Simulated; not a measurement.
Ca

```
Ca
1.0
     3.13654   -3.13654    0.00000
     3.13654    3.13654    0.00000
     0.00000    0.00000    4.43507
Ca
2
Direct
  0.00000 0.00000 0.00000
  0.50000 0.50000 0.50000
```

Space group Im-3m (the run itself found I4/mmm).

Level of theory: DFT PBEsol, scalar-relativistic, plane waves, PAW.

The density is the valence pseudo-density of a PAW calculation; it isn't the true density close to the nuclei.

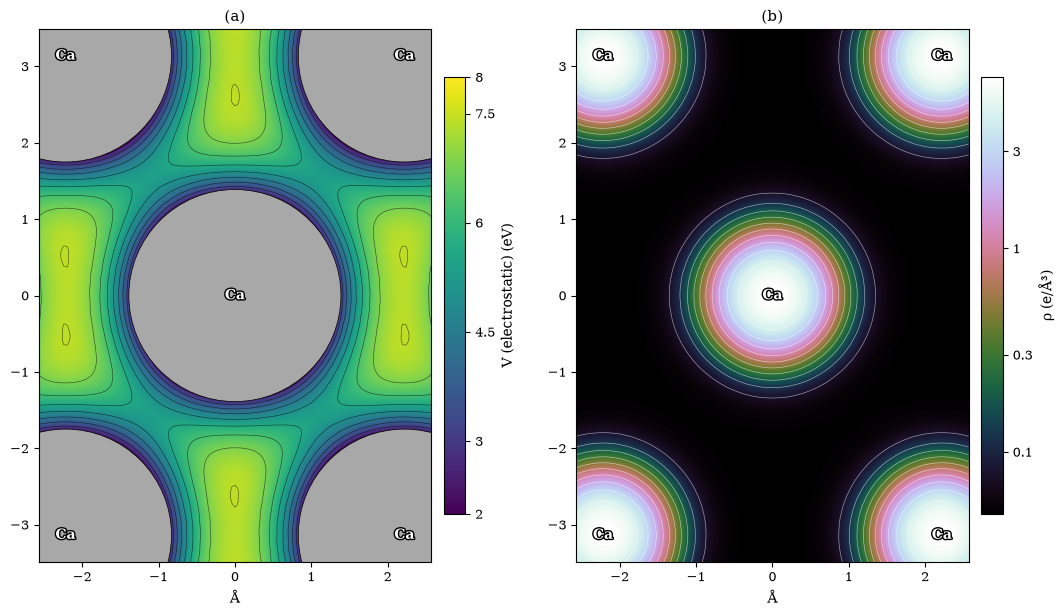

Figure 1. (a) electrostatic potential (local pseudopotential plus Hartree) felt by an electron; (b) valence charge density (pseudo) on the (101) plane of the conventional cell. Grey discs cover the atomic cores in the potential map.

Question: Describe what can be read from this map.

Answer: The section cuts through Ca sites. Ca–Ca (3.84 Å): ρ at the midpoint is about 0.05 e/Å³. Between the atoms the lowest density in this plane is 0.05 e/Å³. Outside the cores the potential energy rises away from the atoms and is highest about 2.3 Å from the nearest atoms; its zero is arbitrary.

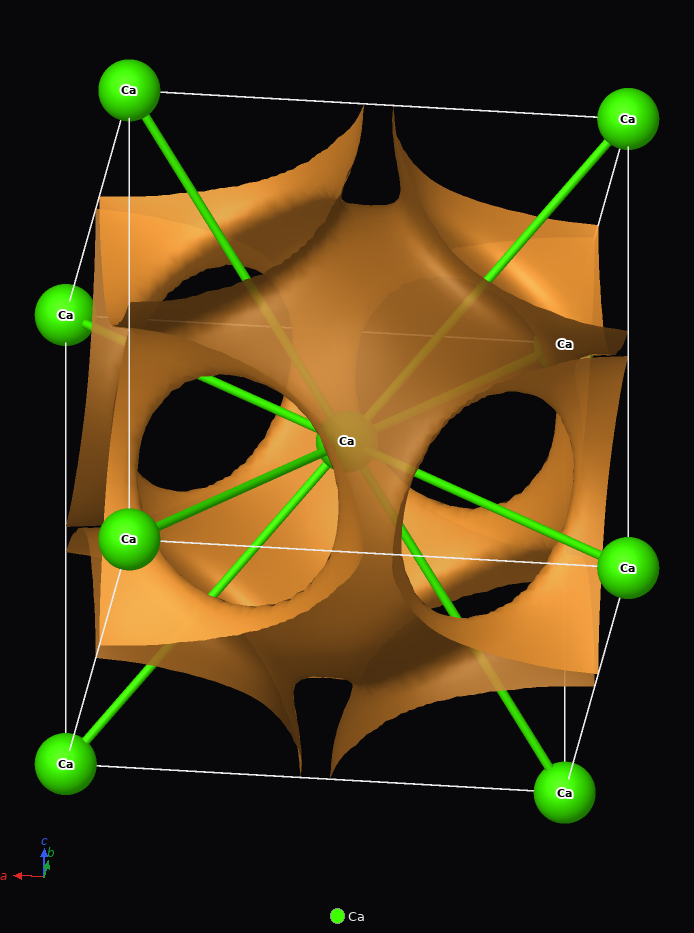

Figure 2. Isosurface of the ELF at 0.55 (orange), seen at an oblique angle. Only the valence region is drawn (cores and ρ < 0.01 e/Å³ removed). Sticks mark near contacts.

Question: Where are the electrons localised?

Answer: At this value the surface marks out one network that runs through the whole crystal, counted in one cell of 2 atoms. Regions shared between cells count once. There are no localised bonds or lone pairs at this value. Profiles from the grid: Ca–Ca (3.84 Å): the ELF is about 0.30 at the midpoint; no localised pair shows between them.

Question: Does the calculation give a band gap?

Answer: It is gapless in this calculation (a metal or semimetal).

Time and hardware: a run of the PBEsol single point behind this needed 11 s of wall time on one thread of Arm Neoverse V1, with a peak memory of 0.4 GiB. Command: `dft run input.yaml --threads 1 --pin off --max-ram 2560MiB --backend cpu --events-out ev --progress --plain --runs-dir out`. The host was shared, so the time is rough. The program was a development build.
